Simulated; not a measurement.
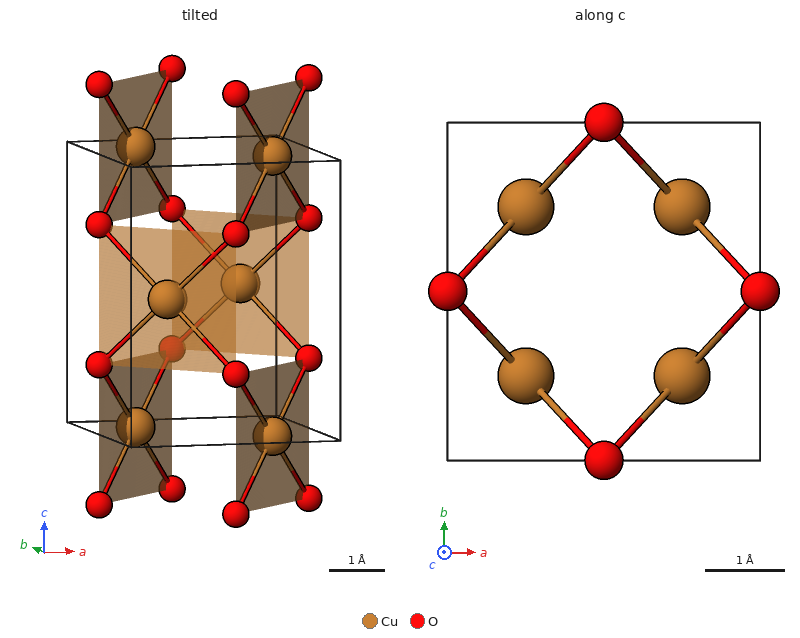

Polyhedral drawing of the structure, looking slightly off an axis and along the c axis. One conventional unit cell is framed, with atoms on its boundary repeated. A few atoms beyond the faces are included.

CuO, space group Cccm (No. 66), a = 3.98 Å, b = 4.31 Å, c = 5.16 Å, α = 90.00°, β = 90.00°, γ = 90.00°.

Computed with DFT PBEsol, scalar-relativistic, plane waves, PAW. Settings: E_cut = 420 eV, k-points about 0.15 Å⁻¹ apart, Gaussian smearing of 0.1 eV, no spin polarisation.

What is the electronic character?

Answer. No gap: in this calculation bands cross the Fermi level.

State the hydrostatic pressure.

Answer. The computed pressure is -6.1 GPa (stretched: it would shrink). The stress isn't hydrostatic: its largest component is 7.5 GPa in size.

Origin of the cell: a structure listed in the Materials Project. Earlier steps of the study, as a rule a relaxation of our own, may have changed the cell and positions, so they can lie some per cent off the listed ones. A calculation with the program used it as input.

At this level of theory the run's own cell isn't at rest (stretched, at -6 GPa), so its distances can differ from those at equilibrium, the more so the softer the solid.

The PBEsol single point behind this (4 atoms in its input) took 46 s of wall time on one thread of AMD EPYC (Zen 3), with a peak memory of 0.54 GiB. The command was `dft run input.yaml --threads 1 --pin off --max-ram 2560MiB --backend cpu --events-out ev --progress --plain --runs-dir out`. The host was shared, and the program was a development build.
